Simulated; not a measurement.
A periodic structure is given below.

```
Mn Si
1.0
     5.55590    0.00000    0.00000
     0.00000    5.55590    0.00000
     0.00000    0.00000    5.55590
Mn Si
12 4
Direct
  0.50000 0.00000 0.00000
  0.25000 0.75000 0.75000
  0.25000 0.25000 0.75000
  0.50000 0.50000 0.50000
  0.25000 0.25000 0.25000
  0.25000 0.75000 0.25000
  0.00000 0.00000 0.50000
  0.75000 0.75000 0.25000
  0.75000 0.25000 0.25000
  0.00000 0.50000 0.00000
  0.75000 0.25000 0.75000
  0.75000 0.75000 0.75000
  0.00000 0.00000 0.00000
  0.00000 0.50000 0.50000
  0.50000 0.00000 0.50000
  0.50000 0.50000 0.00000
```

Question: Summarise the structure in words.

Answer: The structure is one of Mn$_{3}$Si. Space group: Fm-3m (No. 225). Lattice: face-centred cubic. This arrangement goes by the name D0₃ (BiF₃ or Fe₃Al type). The cell comprises 4 formula units: 12 Mn, 4 Si. The coordination shell of Si holds 14 Mn at 2.41 to 2.78 Å. Mn takes two kinds of site: 4b with eight Mn and six Si (2.41 Å to Mn, 2.78 Å to Si); 8c with four Mn and four Si in a cubic arrangement (2.41 Å to Mn, 2.41 Å to Si). Not all metal-metal contacts are counted. The bonds build a three-dimensional framework.

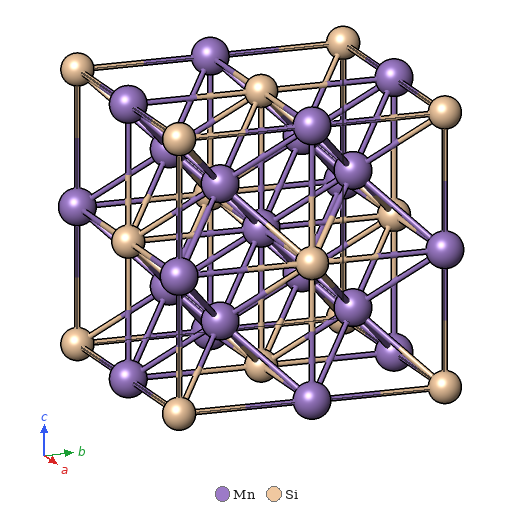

An orthographic ball-and-stick view of the structure, slightly off an axis. Lines trace the edges of the conventional unit cell. Colours: manganese light purple, silicon light orange.

The model was built from a structure as deposited in the Crystallography Open Database. It was relaxed with the program, DFT PBEsol, scalar-relativistic, plane waves, PAW under a constraint or pressure on the cell, so some stress remains.

Cost: the run behind this (4 atoms in its input) took 78 s of wall time on one thread of Arm Neoverse V2, with a peak memory of 0.51 GiB. Launch command: `dft run input.yaml --threads 1 --pin off --max-ram 2560MiB --backend cpu --events-out ev --progress --plain --runs-dir out`. The host was shared, so the time is rough. The program was a development build.
